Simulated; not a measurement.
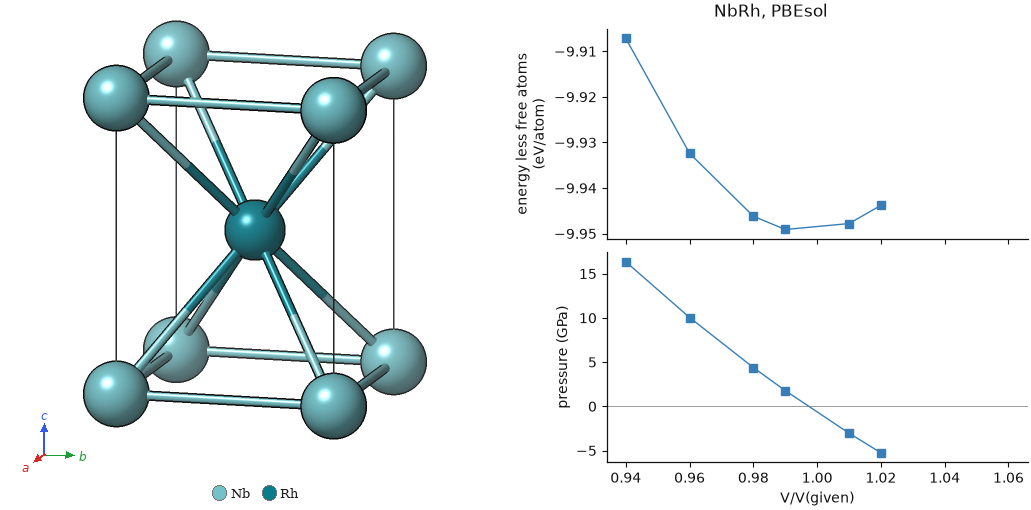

The plot gives the computed energy less free atoms and pressure against V/V(given) for NbRh, space group P4/mmm (No. 123). The conventional cell is drawn beside the plot.

Starting cell:
```cif
data_structure
_symmetry_space_group_name_H-M 'P 1'
_symmetry_Int_Tables_number 1
_cell_length_a 2.8420
_cell_length_b 2.8420
_cell_length_c 3.8090
_cell_angle_alpha 90.000
_cell_angle_beta 90.000
_cell_angle_gamma 90.000
_cell_volume 30.77
loop_
_atom_site_label
_atom_site_type_symbol
_atom_site_fract_x
_atom_site_fract_y
_atom_site_fract_z
_atom_site_occupancy
Nb1 Nb 0.00000 0.00000 0.00000 1
Rh1 Rh 0.50000 0.50000 0.50000 1
```

Computed with an electronic-structure code: periodic Kohn-Sham DFT of a crystal at fixed atoms, scaled to the stated factor times the given cell; pressure positive in compression, energy less spherical unpolarised free atoms. Level: PBEsol.

```json
{"setting": "method", "value": "all-electron LAPW"}
{"setting": "relativity", "value": "scalar"}
{"setting": "k mesh", "value": "14×14×11"}
{"setting": "occupations", "value": "Fermi–Dirac"}
{"setting": "smearing width", "value": "0.05 eV"}
{"setting": "basis error target", "value": "1 (meV/atom)"}
{"setting": "nucleus", "value": "Gaussian"}
```

V(given) is 15.38 Å³/atom.

The points at V/V(given) 1.04 and 1.06 are left out of the plot. What values does the calculation give there?

```
V/V(given)  energy less free atoms (eV/atom)  pressure (GPa)
      1.04                           -9.9297            -9.3
      1.06                           -9.9082           -13.0
```

Limits of the calculation: the atomic fractions, and in a volume scan the shape, are frozen while scaling, which makes layered, chain and framework solids too stiff.

Timing: 8 timed runs behind this (inputs of 2 atoms) took 36 to 37 s of wall time each (median 37 s), on one thread of Intel Xeon 6975P-C (Granite Rapids). Launch command: `dft run input.yaml --threads 1 --pin off --max-ram 3072MiB --backend cpu --events-out ev --progress --plain --runs-dir out`. The hosts were shared with other jobs. The program was a development build.
